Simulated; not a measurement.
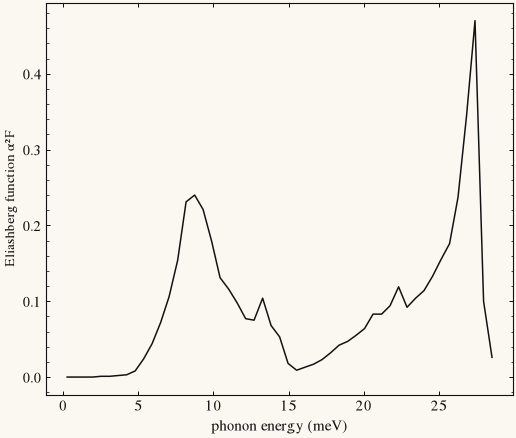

Plotted: Eliashberg function α²F against phonon energy.

Calculation: plane-wave density functional theory, PAW datasets, Methfessel-Paxton smearing 0.2 eV: Eliashberg function alpha2F from a displaced supercell, averaged over each step of the axis. Level: PBE, no spin polarisation.

For which of these solids was it computed?
A. LiAg, Pm-3m (No. 221), 15.9 Å³/atom
B. YAu, Pm-3m (No. 221), 23.5 Å³/atom
C. LiPt, P-6m2 (No. 187), 13.9 Å³/atom
D. ScCu, Pm-3m (No. 221), 17.3 Å³/atom

Answer. D, ScCu: Eliashberg function α²F from 0.000 to 0.470. The others give: LiPt, Eliashberg function α²F from 0.000 to 0.254; YAu, Eliashberg function α²F from 0.000 to 0.494; LiAg, Eliashberg function α²F from 0.000 to 0.311.

For LiAg, limits of the calculation: not converged in the fine mesh; small supercell, couplings not converged in it.

For LiPt, limits of the calculation: no spin-orbit coupling, which matters for these elements; not converged in the fine mesh; small supercell, couplings not converged in it.

For ScCu, limits of the calculation: not converged in the fine mesh; small supercell, couplings not converged in it.

For YAu, limits of the calculation: no spin-orbit coupling, which matters for these elements; not converged in the fine mesh; small supercell, couplings not converged in it.

Timing: 4 timed runs behind this (PBE phonon) took 29 to 90 s of wall time each, on 8 threads of Arm Neoverse V1 or Arm Neoverse V2. Launch command: `dft run input.yaml --threads 8 --pin off --max-ram 15360MiB --backend cpu --events-out ev --progress --plain --runs-dir out`. The hosts were shared, so the times are rough. The program was a development build.
